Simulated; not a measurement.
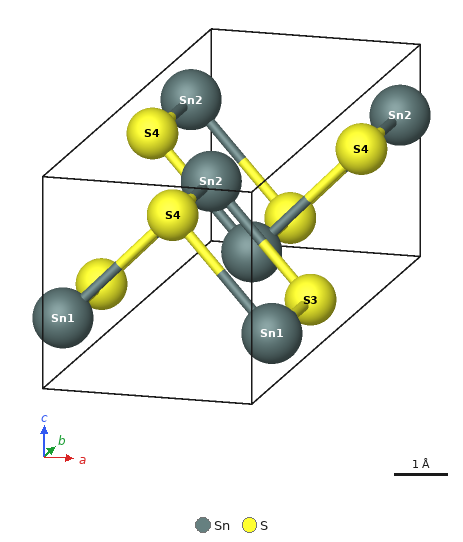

**Figure 1.** The structure as given in the input (ball-and-stick view of the cell 2 times as large as that of the calculation, set on its symmetry axes, seen slightly off an axis; atoms are numbered from 1 in the order of the input).

## Single-point calculation, with input and output: SnS

SnS (Cmcm, 4 atoms in the cell), computed with DFT PBEsol, scalar-relativistic, plane waves, PAW, no spin polarisation.

The structure derives from an entry of the Crystallography Open Database. Figures and captions count atoms from 1; the log counts them from 0 in places.

What the program printed
```
Engine: dft, x86_64-unknown-linux-gnu
Pseudopotentials: kind: paw
Pseudopotential: Sn, paw, valence charge 14, recommended cutoff 420 eV (normal), Sn.paw
Pseudopotential: S, paw, valence charge 6, recommended cutoff 420 eV (normal), S.paw
Functional definition: PBEsol
  exchange = pbesol_x
  correlation = pbesol_c
Crystal: 4 atoms, lattice volume = 99.452 Å³
Basis set: ecut = 420 eV, 1941 PW (Γ), exchange–correlation on 90×90×60 points (8 copies of the dense FFT grid, shifted against one another)
Bands: 24, of which v1, the nominal top of the filled ones, is band 20 counted from 1 (19 counted from 0)
Symmetry: 8 space group operations
Space group: Cmcm (ITA 63), of the structure as read, at distance tolerance 4.6e-5 Å
k-points: 105 of 512
Non-local potential: Sn, projectors of the file, l = 0: 2, l = 1: 2, l = 2: 2, l = 3: 2
Non-local potential: S, projectors of the file, l = 0: 2, l = 1: 2, l = 2: 2
PAW form: soft (Blöchl's): semilocal exchange-correlation on the pseudo side does not see the compensation charge
PAW frozen core: Sn, regenerated for the run's functional, and the local potential with it (the file was generated under x = pbe(κ = 0.804, μ = 0.2195149727645171), c = pbe(β = 0.06672455060314922))
PAW frozen core: S, regenerated for the run's functional, and the local potential with it (the file was generated under x = pbe(κ = 0.804, μ = 0.2195149727645171), c = pbe(β = 0.06672455060314922))
PAW one-centre angular grid: Sn, 590 points (default); XC on 64 Gauss nodes
PAW one-centre angular grid: S, 110 points (default); XC on 64 Gauss nodes
Initial density: superposition of atomic densities (neutral atoms: chi_scale 0, normalization atom), corrected by the library's trained network
Initial wavefunctions: pseudopotential atomic-orbital guess
Functional: x = pbesol(κ = 0.804, μ = 0.12345679012345678), c = pbesol(β = 0.046)
SCF iter   1: F=—  HF=-13671.143273 eV  |F-HF|=—  |Δ(HF+E_count)|=         —  Δρ=5.11e-3  dr2=4.96e-2  ethr=1.77e-3  ⟨swp⟩=6.6  Hψ=12238  notcnv=0
preconditioner: auto → Resta (q_TF=auto, 2.344 Å⁻¹)  ε∞=3.2  [insulator: Δε(μ)=0.650 eV  Ē_g=15.918 eV  σ=0.050 eV  W_gap=1.00  n_scr=26 (ndim 8)  ℏωp=23.5 eV  f_vac=0.000  D(μ)=0.00/eV (n_scr^D=0)  ε∞_Penn≈3.2]
SCF iter   2: F=—  HF=-13671.128705 eV  |F-HF|=—  |Δ(HF+E_count)|=   1.46e-2  Δρ=1.43e-3  dr2=2.08e-3  ethr=1.24e-4  ⟨swp⟩=2.1  Hψ=4195  notcnv=0
SCF iter   3: F=—  HF=-13671.128239 eV  |F-HF|=—  |Δ(HF+E_count)|=   4.66e-4  Δρ=5.65e-4  dr2=2.79e-4  ethr=5.20e-6  ⟨swp⟩=2.6  Hψ=4415  notcnv=0
SCF iter   4: F=—  HF=-13671.128276 eV  |F-HF|=—  |Δ(HF+E_count)|=   3.77e-5  Δρ=1.86e-4  dr2=3.29e-5  ethr=6.99e-7  ⟨swp⟩=1.1  Hψ=2548  notcnv=0
SCF iter   5: F=—  HF=-13671.128261 eV  |F-HF|=—  |Δ(HF+E_count)|=   1.56e-5  Δρ=2.29e-5  dr2=4.74e-7  ethr=8.23e-8  ⟨swp⟩=2.4  Hψ=3574  notcnv=0
SCF iter   6: F=-13671.128261 eV  HF=-13671.128261 eV  |F-HF|=1.51e-9  |Δ(HF+E_count)|=   3.82e-7  Δρ=4.17e-6  dr2=2.55e-8  ethr=2.50e-10  ⟨swp⟩=10.6  Hψ=19151  notcnv=0
SCF 1 converged in 6 iterations: F = -13671.128261 eV  dr2 = 2.55e-8
  greatest PAW one-centre occupation: 0.993 electrons in one spin orbital (limit 2), on the Sn atom at site 1 (counted from 0), in its partial waves of l = 2
```

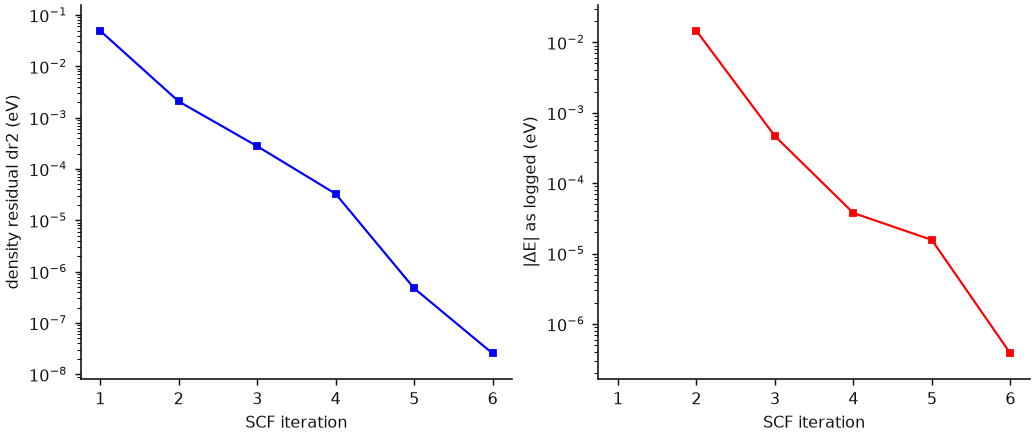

**Figure 2.** Convergence of the self-consistent field: density residual dr2 and size of the energy change against the SCF iteration. The residual falls at every step.

```
SCF converged after 6 iterations
Free energy (F): -13671.128261 eV
Harris-Foulkes:  -13671.128261 eV  (|F-HF|=1.51e-9)
Internal energy: -13671.128261 eV  (E = F + TS)
E sigma→0 (E₀):  -13671.128261 eV
Fermi energy:    7.938091 eV
--- Per-component energies (eV) ---
  E_band       = -219.064211
  E_kinetic    = 580.368580
  E_local      = -2172.404619  (includes V_loc(G=0)·N_el)
  E_nonlocal   = -4.659381
  E_hartree    = 1227.160282
  E_xc         = -950.331904
  E_vxc        = -367.335999  (∫ρ·V_xc dr)
  E_paw        = -9292.393215  (= ΣΔE_a)
  E_vpaw       = -709.354716  (= ΣTr[D̂ρ^β])
  E_aug_tail   = 0.000002  (compensation charges beyond the density's cutoff)
  E_ewald      = -3059.561584
  E_core_change = 0.693578  (= ΣΔE_core)
  E_smearing   = -0.000000  (= −TS)
  E_closure    = -0.000000  (closes the sum)
  Σ components = -13671.128261   (vs F -13671.128261, Δ=0.00e0)
--- Forces (eV/Å), atoms counted from 1 ---
  atom   1  Sn     0.00000000     0.48754202     0.00000000
  atom   2  Sn     0.00000000    -0.48754202     0.00000000
  atom   3  S      0.00000000    -0.09512636     0.00000000
  atom   4  S      0.00000000     0.09512636     0.00000000
  max |Σ_I F_I| component: 0.00e0 eV/Å
--- Stress (GPa, compression-positive) ---
       -4.774948       0.000000       0.000000
        0.000000      -3.332858       0.000000
        0.000000       0.000000      -4.824992
  P = ⅓ Tr σ = -4.3109 GPa (-43.109 kbar)
--- Band table (eV; the first three rows and the last of 105) ---
  k-point 0: bands = ["-13.5153", "-13.5136", "-13.4935", "-13.4901", "-13.4880", "-13.4724", "-13.4485", "-13.4462", "-13.4409", "-13.4031", "-5.6874", "-3.9772", "1.8363", "2.0953", "3.2489", "4.2478", "4.6855", "5.5321", "6.0175", "7.1737", "11.4507", "11.5760", "11.7362", "12.0718"]
  k-point 1: bands = ["-13.5139", "-13.5108", "-13.4951", "-13.4906", "-13.4901", "-13.4683", "-13.4474", "-13.4468", "-13.4405", "-13.4060", "-5.6030", "-3.9886", "1.5211", "2.0559", "3.1211", "4.5121", "4.7925", "5.6205", "6.2013", "7.0618", "11.0875", "11.1489", "11.8659", "12.0122"]
  k-point 2: bands = ["-13.5107", "-13.5062", "-13.4986", "-13.4949", "-13.4873", "-13.4589", "-13.4492", "-13.4450", "-13.4397", "-13.4136", "-5.3609", "-4.0562", "0.9841", "1.7341", "3.1478", "4.8777", "5.0963", "5.8426", "6.6269", "6.8419", "10.2115", "10.3068", "10.5768", "11.4983"]
  k-point 104: bands = ["-13.5054", "-13.5054", "-13.4989", "-13.4989", "-13.4744", "-13.4744", "-13.4438", "-13.4438", "-13.4246", "-13.4246", "-4.5280", "-4.5280", "0.1365", "0.1365", "5.8006", "5.8006", "5.9876", "5.9876", "6.6400", "6.6400", "9.5526", "9.5526", "10.2290", "10.2290"]
```

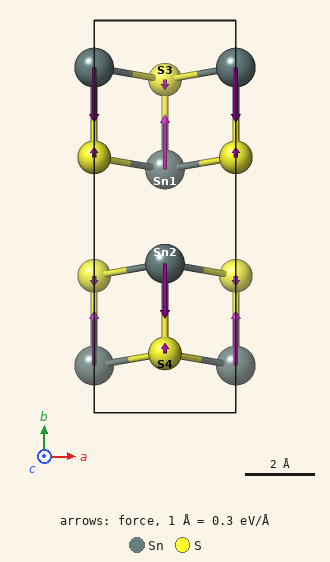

**Figure 3.** Forces on the atoms as pink arrows (ball-and-stick view of the cell 2 times as large as that of the calculation, set on its symmetry axes, along the c axis; atoms are numbered from 1 in the order of the input). The largest act on Sn1, Sn2 (0.49 eV/Å). The geometry is not a stationary point of this energy.

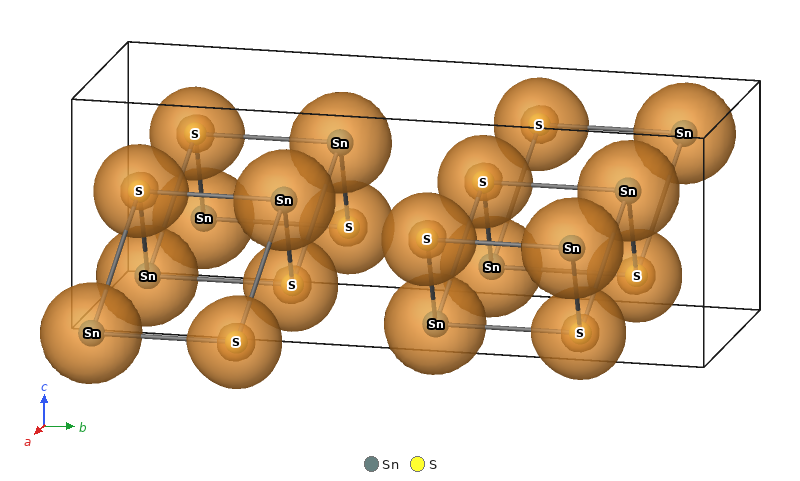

**Figure 4.** Isosurface of the valence electron density at 0.8 e/Å³ (orange), seen slightly off an axis. Sticks mark near contacts. The outline is the cell set on symmetry axes. At this value the density breaks into separate islands; it holds about 60 % of the electrons treated as valence (semicore included). It is pinched off along the Sn–S (2.63 Å) and Sn–S (2.96 Å) contacts. On the grid the lowest density along these lines, outside the cores, is 0.39 e/Å³ (Sn–S, 2.63 Å) and 0.21 e/Å³ (Sn–S, 2.96 Å). In a PAW calculation such maps are meaningful between the atoms, not at the nuclei.

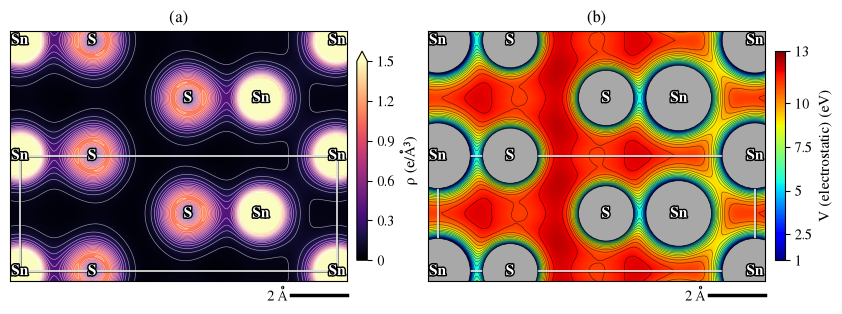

**Figure 5.** (a) valence pseudo-density; (b) electrostatic potential (local pseudopotential plus Hartree) felt by an electron on the (100) plane of the conventional cell. Grey discs, where drawn, cover atomic cores. Sn–S (2.63 Å): ρ is about 0.4 e/Å³ halfway. Away from the nuclei the density in this plane falls to 0.03 e/Å³ at its lowest. Outside the cores the potential energy rises away from the atoms and is highest about 2.0 Å from the nearest atoms; outside the discs it spans about 10 eV, and its zero is arbitrary.

The run was set up as follows.

The input
```yaml
crystal:
  lattice:
    - [2.074, -5.74, 0.0]
    - [2.074, 5.74, 0.0]
    - [0.0, 0.0, 4.177]
  atoms:
    - { symbol: Sn, position: [0.88, 0.12, 0.25] }
    - { symbol: Sn, position: [0.12, 0.88, 0.75] }
    - { symbol: S, position: [0.651, 0.349, 0.25] }
    - { symbol: S, position: [0.349, 0.651, 0.75] }
basis:
  ecutwfc: 420
kpoints:
  mp_grid: { grid: [8, 8, 8] }
hamiltonian:
  xc: pbesol
scf:
  occupations: { method: gaussian, width: 0.05 }
output:
  forces: true
  stress: true
  eigenvalues: true
  write_density: true
  write_potential: true
  elf: true
  volumetric_format: npy
```

Launch command:
```bash
dft run input.yaml --threads 1 --pin off --max-ram 2560MiB --backend cpu --events-out ev --progress --plain --runs-dir out
```

Results in brief

| quantity | value |
| --- | --- |
| outcome | converged |
| space group (tolerance 0.01 Å) | Cmcm (63) |
| electrons treated | 40 |
| free energy | −13671.1283 eV |
| Fermi energy | 7.938 eV |
| gap on the k-point mesh | 0.69 eV |
| pressure | −4.31 GPa |
| largest force (length of the vector) | 0.488 eV/Å |
| hardware | 1 thread of Intel Xeon @ 2.50GHz (Skylake/Cascade Lake), 189 GiB of memory available, shared host |
| wall time | 31 s |
| peak memory | 0.51 GiB |
